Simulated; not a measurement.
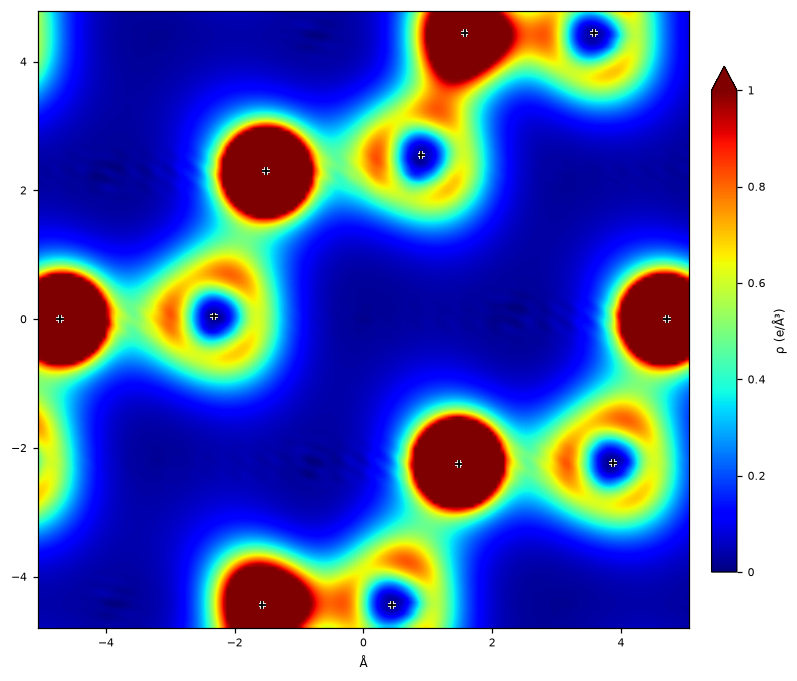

The valence pseudo-density on a plane through atoms (crosses mark nuclei in the plane).

Level of theory: DFT PBEsol, scalar-relativistic, plane waves, PAW.

Candidates:
A. Ga$_{15}$P$_{16}$C (cell with a defect), a = 9.42 Å, b = 9.42 Å, c = 9.42 Å, α = 109.47°, β = 109.47°, γ = 109.47°. Spin-polarised.
B. Zn$_{17}$O$_{18}$ (cell charge −2, with a compensating background) (cell with a defect), a = 7.65 Å, b = 7.65 Å, c = 7.65 Å, α = 78.63°, β = 78.63°, γ = 78.63°. The program warned that a starting moment wasn't kept; spin-polarised, but the moments vanished.
C. Si$_{31}$P (cell charge +1, with a compensating background) (cell with a defect), a = 9.41 Å, b = 9.41 Å, c = 9.41 Å, α = 109.47°, β = 109.47°, γ = 109.47°. 

> Which candidate gave the map?

Candidate A: Ga$_{15}$P$_{16}$C on the (011̄) plane of the calculation cell, which holds C, Ga and P. P–C (2.01 Å): ρ at the midpoint is about 0.81 e/Å³. Ga–P (2.43 Å): the density is about 0.5 e/Å³ at the midpoint.

Time and hardware: 3 timed runs behind this (PBEsol relaxation; inputs of 32 to 35 atoms) took 5.9 to 70 s of wall time each, on 8 threads of AMD EPYC 7B13 (Zen 3). The hosts were shared, and the program was a development build.
